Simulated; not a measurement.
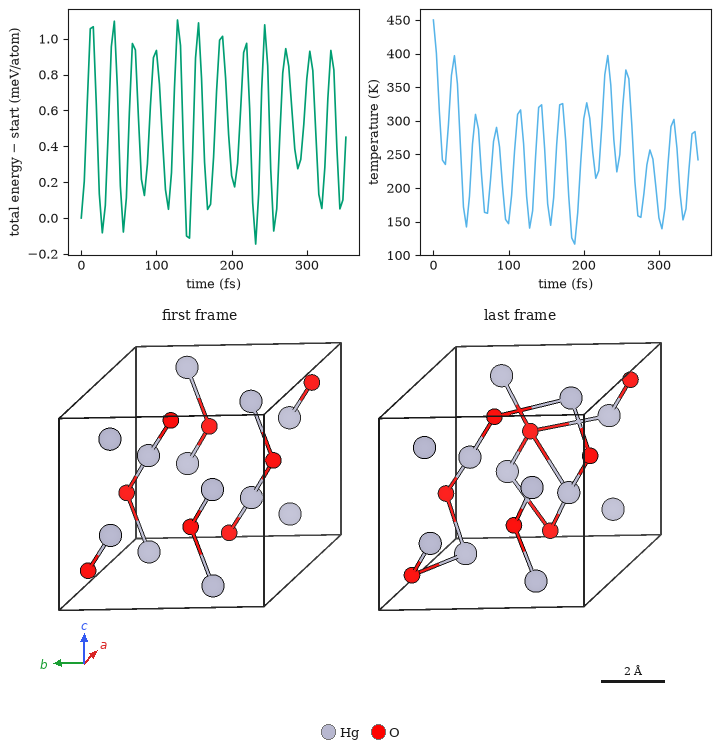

Molecular dynamics of a 16-atom cell of HgO (set up in Pnma), 352 fs long. A ball-and-stick model of the simulation cell, seen from a free direction. Bonds to atoms that aren't drawn are left out.

The calculation used DFT PBEsol, scalar-relativistic, plane waves, PAW. Run with plane-wave cutoff 420 eV; k-point mesh 2 × 2 × 2; Fermi-Dirac smearing 0.0388 eV; volume 1.01 times that of the reference cell; constant energy (NVE); velocities drawn for 450 K; time step 4 fs.

How well is the energy conserved, and can the run be trusted?

Answer. The total energy stays between −0.15 and 1.1 meV per atom of its start. A straight-line fit has a slope that amounts to −0.014 meV per atom over 352 fs (under 0.1 % of the mean kinetic energy), and the ripple about it is 4.1 % of the kinetic energy's fluctuation. With a drift under 2 % and a ripple under 7 %, the integration is accurate. The time step of 4 fs is long for the fastest vibrations here (lightest element oxygen). Over the second half the temperature averages 244 K (spread ±70 K). The potential energy in the second half lies on average 25.4 meV per atom above the first frame. The mean pressure there is 1.0 GPa.

Timing: the PBEsol dynamics run behind this (16 atoms in its input) needed 96 s of wall time on 4 threads of AMD EPYC 9R45 (Zen 5). Command: `dft run input.yaml --threads 4 --pin off --max-ram 5120MiB --backend cpu --events-out ev --progress --plain --runs-dir out`. The host was shared with other jobs. The program was a development build.
